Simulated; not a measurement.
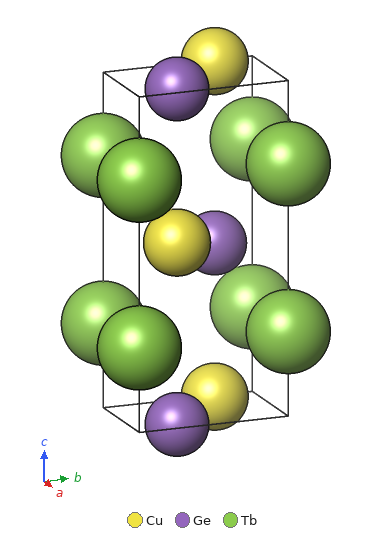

Spheres-only drawing of the structure, looking slightly off an axis. The edges of the conventional unit cell are marked.

Q: What is the formula unit?

A: TbCuGe. The cell holds 2 Tb, 2 Cu, 2 Ge, counting shared atoms by their share.

Q: Lattice type?

A: Primitive hexagonal.

Q: What is the Hermann-Mauguin symbol of the space group?

A: P6_3mc (No. 186), with Cu on 2b, Ge on 2b and Tb on 2a.

The starting point was a structure listed in the Materials Project. It was relaxed at fixed volume with the program, DFT PBE+U, scalar-relativistic, plane waves, PAW.

Time and hardware: the PBE+U fixed-volume relaxation behind this needed 35 s (wall time) on 4 threads of Arm Neoverse V2. Shared host; development build.
